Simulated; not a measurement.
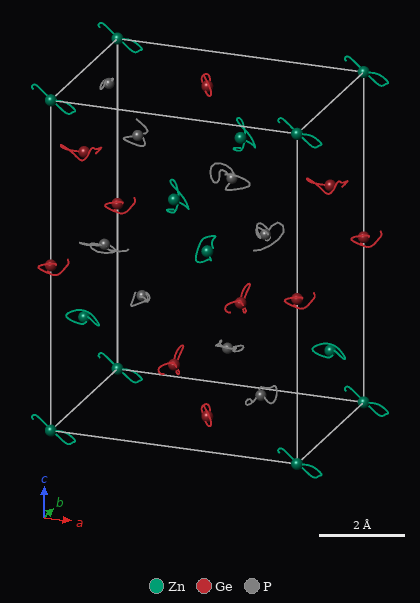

A Born-Oppenheimer molecular dynamics run of a 16-atom cell of ZnGeP$_{2}$ (set up in I-42d), 360 fs long. Lines trace each atom's path, in the colour of its element; spheres stand at the starting positions. Seen slightly off an axis in the simulation cell.

Level of theory: DFT PBEsol, scalar-relativistic, plane waves, PAW. Run with plane-wave cutoff 420 eV; k-point mesh 2 × 2 × 2; Fermi-Dirac smearing 0.224 eV; volume 1.1 times that of the reference crystal; constant energy (NVE); velocities drawn for 2600 K; time step 12 fs.

The input:
```yaml
crystal:
  lattice:
    - [2.8181247152, -2.8181247152, 5.5536670212]
    - [2.8181247152, -2.8181247152, -5.5536670212]
    - [5.6362494304, 5.6362494304, 0.0]
  atoms:
    - { symbol: Zn, position: [0.0, 0.0, 0.0] }
    - { symbol: Zn, position: [0.5, 0.5, 0.5] }
    - { symbol: Zn, position: [0.0, 0.5, 0.25] }
    - { symbol: Zn, position: [0.5, 0.0, 0.75] }
    - { symbol: Ge, position: [0.5, 0.5, 0.0] }
    - { symbol: Ge, position: [0.0, 0.0, 0.5] }
    - { symbol: Ge, position: [0.5, 0.0, 0.25] }
    - { symbol: Ge, position: [0.0, 0.5, 0.75] }
    - { symbol: P, position: [0.132, 0.882, 0.257] }
    - { symbol: P, position: [0.632, 0.382, 0.757] }
    - { symbol: P, position: [0.632, 0.882, 0.493] }
    - { symbol: P, position: [0.132, 0.382, 0.993] }
    - { symbol: P, position: [0.618, 0.368, 0.243] }
    - { symbol: P, position: [0.118, 0.868, 0.743] }
    - { symbol: P, position: [0.618, 0.868, 0.007] }
    - { symbol: P, position: [0.118, 0.368, 0.507] }
basis:
  ecutwfc: 420
kpoints:
  mp_grid: { grid: [2, 2, 2], shift: [0.5, 0.5, 0.5] }
hamiltonian:
  xc: pbesol
scf:
  occupations: { method: fermi_dirac, width: 0.2241 }
  lower_state_search: "off"
  convergence: { dr2_threshold: 1.0e-07 }
output:
  forces: true
  stress: true
md:
  timestep: 12.0
  n_steps: 30
  ensemble: nve
  temperature: 2600.0
  initial_velocities: maxwell_boltzmann
  seed: 74747
```

Run as
```bash
dft run input.yaml --threads 4 --pin off --max-ram 5120MiB --backend cpu --events-out ev --progress --plain --runs-dir out
```

What do the traces tell about the motion?

Answer. Root-mean-square distances from the starting positions over the second half, with the common drift of all atoms taken out: Zn 0.39 Å, Ge 0.32 Å, P 0.26 Å. That is small against the typical shortest distance between atoms in the first frame, about 2.4 Å: the atoms vibrate about their sites and the arrangement holds. The total energy moves between 0 and 18 meV per atom from its start, in jumps that begin near 0 fs. That is too much for reliable dynamics. The time step of 12 fs is long for the fastest vibrations here (lightest element phosphorus).

Run time: the PBEsol dynamics run behind this (16 atoms in its input) needed 97 s of wall time on 4 threads (processor not recorded). The program was a development build.
